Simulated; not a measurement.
**Single-point calculation, with input and output: TiSi₂**

System: TiSi₂ (Fddd, 6 atoms in the cell).
Method: DFT r2SCAN, scalar-relativistic, plane waves, PAW, no spin polarisation.

The structure derives from an entry of the Crystallography Open Database. Figures and captions count atoms from 1; the log counts them from 0 in places.

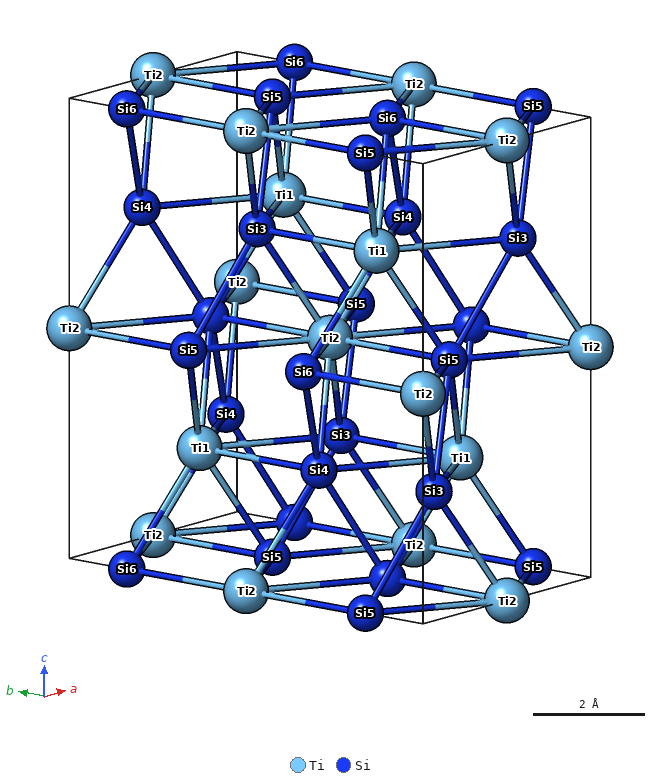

**Figure 1.** The structure as given in the input (ball-and-stick view of the cell 4 times as large as that of the calculation, set on its symmetry axes, seen at an oblique angle; atoms are numbered from 1 in the order of the input). An atom can appear more than once, as a periodic image.

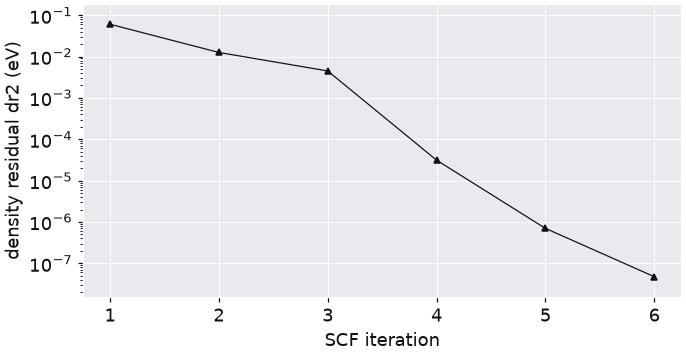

**Figure 2.** Convergence of the self-consistent field: density residual dr2 against the SCF iteration. The residual falls at every step.

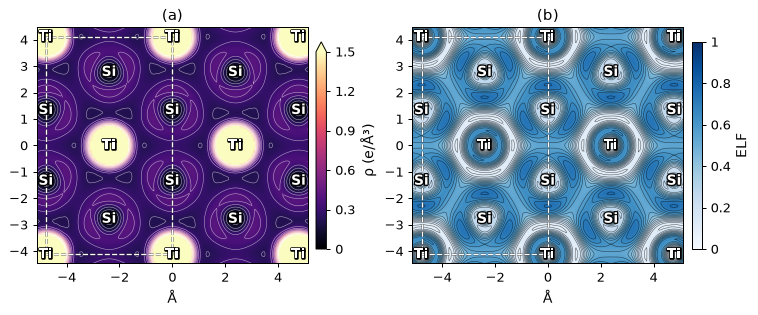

**Figure 3.** (a) valence charge density (pseudo); (b) electron localisation function on the (001) plane of the conventional cell. Atoms in the plane: Ti and Si. Ti–Si (2.74 Å): ρ at the midpoint is about 0.27 e/Å³; the ELF is about 0.40 at the midpoint. Away from the nuclei the density in this plane falls to 0.21 e/Å³ at its lowest. The strong features right at Ti lie inside the PAW spheres (semicore, d or f shells) and say nothing about bonding. The plotted fields are those of the smooth pseudo-waves, so they aren't physical inside the PAW spheres.

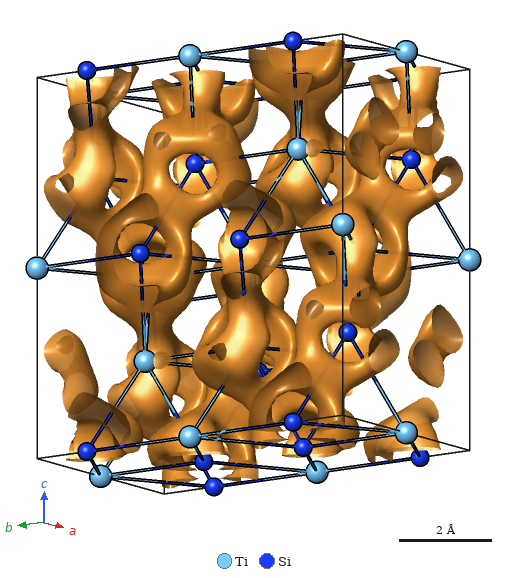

**Figure 4.** Isosurface of the electron localisation function at 0.65 (orange), seen at an oblique angle. Only the valence region is drawn (cores and ρ < 0.01 e/Å³ removed). Sticks mark near contacts. The outline is the cell set on symmetry axes. Profiles from the grid: Si–Si (2.52 Å): the ELF peaks at about 0.80 between the atoms (localised, shared-pair bonding). Ti–Si (2.55 Å): the ELF is about 0.40 at the midpoint.

The input and output of the run follow.

## The input
```yaml
crystal:
  lattice:
    - [0.0, 4.1159871621, 4.2581108934]
    - [2.3903428584, 0.0, 4.2581108934]
    - [2.3903428584, 4.1159871621, 0.0]
  atoms:
    - { symbol: Ti, position: [0.75, 0.75, 0.75] }
    - { symbol: Ti, position: [0.5, 0.5, 0.5] }
    - { symbol: Si, position: [0.0873300276, 0.4126699724, 0.0873300276] }
    - { symbol: Si, position: [0.4126699724, 0.0873300276, 0.4126699724] }
    - { symbol: Si, position: [0.1626699724, 0.8373300276, 0.1626699724] }
    - { symbol: Si, position: [0.8373300276, 0.1626699724, 0.8373300276] }
basis:
  ecutwfc: 500
kpoints:
  mp_grid: { grid: [14, 14, 14] }
hamiltonian:
  xc: r2scan
scf:
  occupations: { method: gaussian, width: 0.15 }
output:
  forces: true
  stress: true
  eigenvalues: true
  write_density: true
  write_potential: true
  elf: true
  volumetric_format: npy
```

Command:
```bash
dft run input.yaml --threads 1 --pin off --max-ram 2560MiB --backend cpu --events-out ev --progress --plain --runs-dir out
```

## Output
```
Engine: dft, x86_64-unknown-linux-gnu
Pseudopotentials: kind: paw
Pseudopotential: Ti, paw, valence charge 12, recommended cutoff 500 eV (meta_gga), Ti.paw
Pseudopotential: Si, paw, valence charge 4, recommended cutoff 500 eV (meta_gga), Si.paw
Functional definition: r2SCAN
  parameter k0 = 0.174
  parameter k1 = 0.065
  parameter a1 = 4.9479
  exchange = r2scan_x(k0 = k0, k1 = k1, a1 = a1)
  correlation = r2scan_c
Crystal: 6 atoms, lattice volume = 83.788 Å³
Basis set: ecut = 500 eV, 2129 PW (Γ), exchange–correlation on 180×144×144 points (64 copies of the dense FFT grid, shifted against one another)
Bands: 26, of which v1, the nominal top of the filled ones, is band 20 counted from 1 (19 counted from 0)
Symmetry: 8 space group operations
Space group: Fddd (ITA 70), of the structure as read, at distance tolerance 4.4e-5 Å
k-points: 428 of 2744
Non-local potential: Ti, projectors of the file, l = 0: 3, l = 1: 2, l = 2: 3, l = 3: 1
Non-local potential: Si, projectors of the file, l = 0: 2, l = 1: 2, l = 2: 2
PAW form: soft (Blöchl's): semilocal exchange-correlation on the pseudo side does not see the compensation charge
PAW frozen core: Ti, regenerated for the run's functional (the file was generated under x = pbe(κ = 0.804, μ = 0.2195149727645171), c = pbe(β = 0.06672455060314922))
PAW frozen core: Si, regenerated for the run's functional (the file was generated under x = pbe(κ = 0.804, μ = 0.2195149727645171), c = pbe(β = 0.06672455060314922))
PAW one-centre angular grid: Ti, 590 points (default); XC on 160 Gauss nodes
PAW one-centre angular grid: Si, 302 points (default); XC on 160 Gauss nodes
Initial density: superposition of atomic densities (neutral atoms: chi_scale 0, normalization atom), corrected by the library's trained network
Initial wavefunctions: pseudopotential atomic-orbital guess
Functional: x = r2scan, c = r2scan; τ floored in thin density (d = 2e-4 eV/Å³)
SCF iter   1: F=—  HF=-7568.074925 eV  |F-HF|=—  |Δ(HF+E_count)|=         —  Δρ=9.26e-3  dr2=6.07e-2  dr2_τ=5.07e-2  ethr=1.77e-3  ⟨swp⟩=5.9  Hψ=55054  notcnv=0
preconditioner: auto → Kerker (q_TF=auto, 2.412 Å⁻¹)  [metal: Δε(μ)=0.000 eV  Ē_g=6.907 eV  σ=0.150 eV  W_gap=0.00  n_scr=16 (ndim 8)  ℏωp=19.9 eV  f_vac=0.000  D(μ)=2.05/eV (n_scr^D=12)]
SCF iter   2: F=—  HF=-7568.191090 eV  |F-HF|=—  |Δ(HF+E_count)|=   1.16e-1  Δρ=3.94e-3  dr2=1.26e-2  dr2_τ=9.17e-4  ethr=1.52e-4  ⟨swp⟩=2.0  Hψ=24654  notcnv=0  defer=548
SCF iter   3: F=—  HF=-7568.191623 eV  |F-HF|=—  |Δ(HF+E_count)|=   5.33e-4  Δρ=2.38e-3  dr2=4.50e-3  dr2_τ=6.72e-5  ethr=3.16e-5  ⟨swp⟩=1.0  Hψ=10580  notcnv=0  defer=548
SCF iter   4: F=—  HF=-7568.191510 eV  |F-HF|=—  |Δ(HF+E_count)|=   1.12e-4  Δρ=2.07e-4  dr2=3.13e-5  dr2_τ=8.05e-7  ethr=1.13e-5  ⟨swp⟩=2.0  Hψ=15736  notcnv=0  defer=548
SCF iter   5: F=—  HF=-7568.191526 eV  |F-HF|=—  |Δ(HF+E_count)|=   1.56e-5  Δρ=3.56e-5  dr2=7.01e-7  dr2_τ=4.99e-8  ethr=7.83e-8  ⟨swp⟩=2.2  Hψ=17390  notcnv=0  defer=548
SCF iter   6: F=-7568.191526 eV  HF=-7568.191526 eV  |F-HF|=4.90e-9  |Δ(HF+E_count)|=   3.47e-7  Δρ=7.83e-6  dr2=4.75e-8  dr2_τ=7.46e-10  ethr=2.50e-10  ⟨swp⟩=12.8  Hψ=77139  notcnv=0
SCF 1 converged in 6 iterations: F = -7568.191526 eV  dr2 = 4.75e-8
  greatest PAW one-centre occupation: 1.002 electrons in one spin orbital (limit 2), on the Ti atom at site 1 (counted from 0), in its partial waves of l = 1
SCF converged after 6 iterations
Free energy (F): -7568.191526 eV
Harris-Foulkes:  -7568.191526 eV  (|F-HF|=4.90e-9)
Internal energy: -7568.168044 eV  (E = F + TS)
E sigma→0 (E₀):  -7568.179785 eV
Entropy (-TS):   -0.023482 eV (-3.914 meV/atom)
Fermi energy:    12.694076 eV
--- Per-component energies (eV) ---
  E_band       = -244.494887
  E_kinetic    = 720.534696
  E_local      = -2014.263304  (includes V_loc(G=0)·N_el)
  E_nonlocal   = 111.465784
  E_hartree    = 879.213985
  E_xc         = -399.420021
  E_vxc        = -476.767561  (∫ρ·V_xc dr)
  E_paw        = -4191.503416  (= ΣΔE_a)
  E_vpaw       = -370.877779  (= ΣTr[D̂ρ^β])
  E_aug_tail   = 0.000202  (compensation charges beyond the density's cutoff)
  E_vtau       = 26.988769  (kinetic-family band-sum trace: ∫τ·v_τ [+ j·A + Jᵃ·Aᵃ] dr)
  E_ewald      = -2673.383324
  E_core_change = -0.812646  (= ΣΔE_core)
  E_smearing   = -0.023482  (= −TS)
  E_closure    = 0.000000  (closes the sum)
  Σ components = -7568.191526   (vs F -7568.191526, Δ=0.00e0)
--- Forces (eV/Å), atoms counted from 1 ---
  atom   1  Ti     0.00000000     0.00000000     0.00000000
  atom   2  Ti    -0.00000000     0.00000000     0.00000000
  atom   3  Si     0.00000000     0.00808858     0.00000000
  atom   4  Si     0.00000000    -0.00808858     0.00000000
  atom   5  Si     0.00000000    -0.00808858     0.00000000
  atom   6  Si     0.00000000     0.00808858     0.00000000
  max |Σ_I F_I| component: 0.00e0 eV/Å
--- Stress (GPa, compression-positive) ---
       -0.088649       0.000000       0.000000
        0.000000      -0.229265       0.000000
        0.000000       0.000000       0.321785
  P = ⅓ Tr σ = 0.0013 GPa (0.013 kbar)
--- Band table (eV; the first three rows and the last of 428) ---
  k-point 0: bands = ["-45.9627", "-45.9323", "-21.2940", "-21.2806", "-21.2015", "-21.1862", "-21.1612", "-21.1603", "-0.6970", "5.6430", "6.6929", "6.8905", "7.2895", "8.6254", "8.7792", "9.9058", "10.2498", "10.3673", "10.6689", "11.1200", "11.6983", "14.9524", "16.0488", "16.3410", "16.3453", "16.3455"]
  k-point 1: bands = ["-45.9624", "-45.9326", "-21.2938", "-21.2804", "-21.2028", "-21.1862", "-21.1613", "-21.1601", "-0.6398", "5.5503", "6.3473", "6.8569", "7.5322", "8.6706", "8.8022", "9.9921", "10.0398", "10.3475", "10.9730", "11.1439", "11.6832", "14.8959", "16.0411", "16.1363", "16.3756", "16.4218"]
  k-point 2: bands = ["-45.9615", "-45.9334", "-21.2936", "-21.2795", "-21.2068", "-21.1861", "-21.1620", "-21.1590", "-0.4697", "5.3216", "5.7375", "6.8403", "7.6831", "8.5783", "9.1162", "9.6794", "10.3369", "10.4280", "11.2311", "11.3932", "11.6784", "14.7266", "15.8448", "15.9276", "16.1009", "16.2584"]
  k-point 427: bands = ["-45.9473", "-45.9473", "-21.2551", "-21.2551", "-21.2324", "-21.2324", "-21.1604", "-21.1604", "1.3562", "1.3562", "7.4128", "7.4128", "7.4862", "7.4862", "9.5184", "9.5184", "10.9096", "10.9096", "11.6180", "11.6180", "13.5179", "13.5179", "16.1124", "16.1124", "16.3251", "16.3251"]
```

## Summary

| quantity | value |
| --- | --- |
| outcome | converged |
| space group (tolerance 0.01 Å) | Fddd (70) |
| electrons treated | 40 |
| free energy | −7568.1915 eV |
| Fermi energy | 12.694 eV |
| gap on the k-point mesh | none (metallic) |
| pressure | 0.00 GPa |
| largest force (length of the vector) | 0.008 eV/Å |
| hardware | 1 thread of Intel Xeon @ 2.50GHz (Skylake/Cascade Lake), 189 GiB of memory available, shared host |
| wall time | 4.1 min |
| peak memory | 1.3 GiB |
